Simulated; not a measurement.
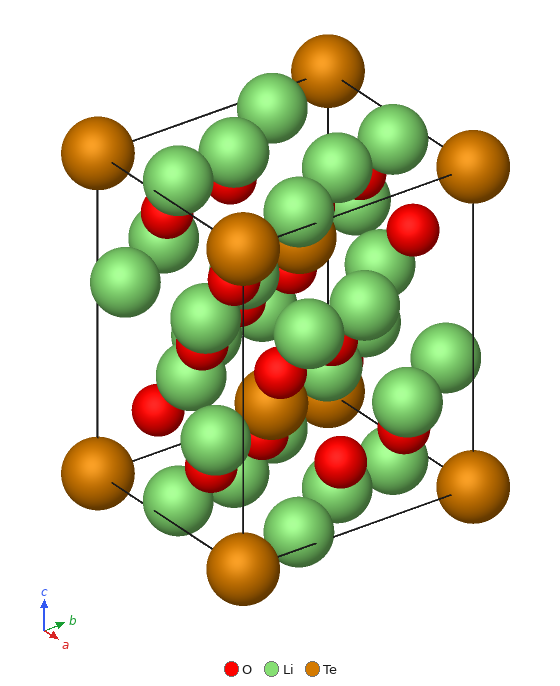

Crystal structure, spheres-only style, seen slightly off an axis. The conventional unit cell is outlined; an atom on or near a face, edge or corner is repeated at each equivalent position. Cell: a = 7.85 Å, b = 7.85 Å, c = 6.90 Å, α = 90.00°, β = 90.00°, γ = 120.00°.

About the cell: it is a structure as deposited in the Crystallography Open Database, scaled to 97.4 % of the listed volume, and it is unrelaxed. It was run through an electronic-structure code as a DFT input.

Q: In words:

A: Its composition is Li6TeO6. The atoms follow space group R-3 (No. 148); the Bravais lattice is rhombohedral (trigonal R). In the cell are 18 Li, 3 Te, 18 O, which makes 3 formula units.

Computational set-up: DFT, PAW plane waves, r2SCAN, a cutoff energy of 500 eV, k-points about 0.26 Å⁻¹ apart, Fermi-Dirac smearing of 0.1 eV, no spin polarisation.

Q: Does it come out as a metal, or with a gap?

A: An insulator at this level, with a gap of 4.16 eV on the k-mesh.

Q: What net charge does each kind of atom have (Bader)?

A: Li +0.89 e; Te +3.48 e; O -1.47 e.

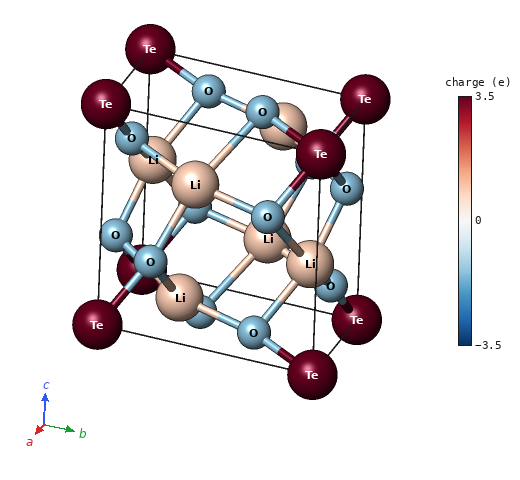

The atoms coloured by those charges. The run's cell of 13 atoms is drawn, so axes and origin can differ from the first picture.

Q: Does the calculation find this structure at rest?

A: No. The largest force is 0.59 eV/Å, on O. The pressure is 3.3 GPa, so the cell would expand.

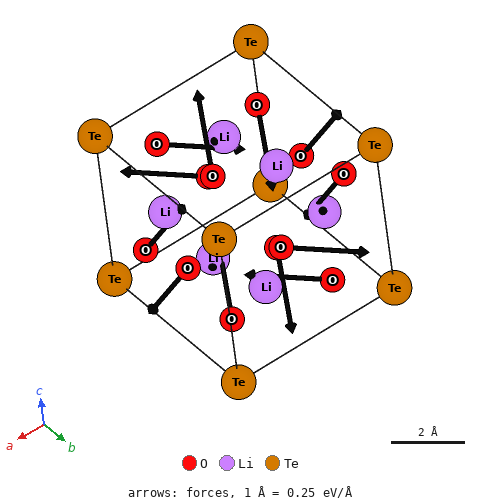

The forces as arrows. The run's cell of 13 atoms is drawn, so axes and origin can differ from the first picture.

Timing: the run behind this (13 atoms in its input) took 1.9 min of wall time on one thread (processor not recorded). The program was a development build.
